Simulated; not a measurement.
Given this structure:

```cif
data_structure
_symmetry_space_group_name_H-M 'F -4 3 m'
_symmetry_Int_Tables_number 216
_cell_length_a 4.4032
_cell_length_b 4.4032
_cell_length_c 4.4032
_cell_angle_alpha 90.000
_cell_angle_beta 90.000
_cell_angle_gamma 90.000
_cell_volume 85.37
loop_
_atom_site_label
_atom_site_type_symbol
_atom_site_symmetry_multiplicity
_atom_site_Wyckoff_symbol
_atom_site_fract_x
_atom_site_fract_y
_atom_site_fract_z
_atom_site_occupancy
Al1 Al 4 a 0.00000 0.00000 0.00000 1
N1 N 4 c 0.25000 0.75000 0.75000 1
```

### Describe what this structure looks like.

The formula is AlN. The atoms follow space group F-43m (No. 216); the Bravais lattice is face-centred cubic. In terms of structure types, this is zinc blende (sphalerite type). In the cell are 4 Al, 4 N, which makes 4 formula units. About every Al there are four N in a tetrahedral arrangement at 1.91 Å. N is coordinated by four Al in a tetrahedral arrangement at 1.91 Å. The bonds build a three-dimensional framework.

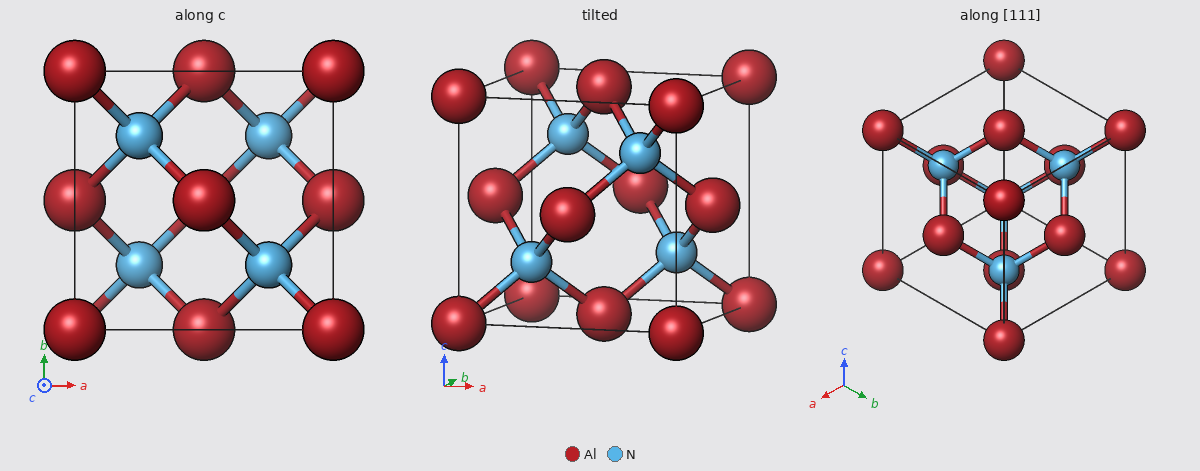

View along the c axis, slightly off an axis and along [111], drawn as a ball-and-stick model. The lines enclose the conventional unit cell; boundary atoms appear with their images.

Starting structure: a structure based on an entry of the Materials Project. Earlier steps of the study may have refined or changed the cell and positions. It went into a calculation with the program.

The PBE single point behind this (4 atoms in its input) took 16 s of wall time on 2 threads of Intel Xeon at 2.5 GHz (Skylake/Cascade Lake), with a peak memory of 0.39 GiB. Launch command: `dft run input.yaml --threads 2 --pin off --max-ram 5120MiB --backend cpu --events-out ev --progress --plain --runs-dir out`. The host was shared, and the program was a development build.
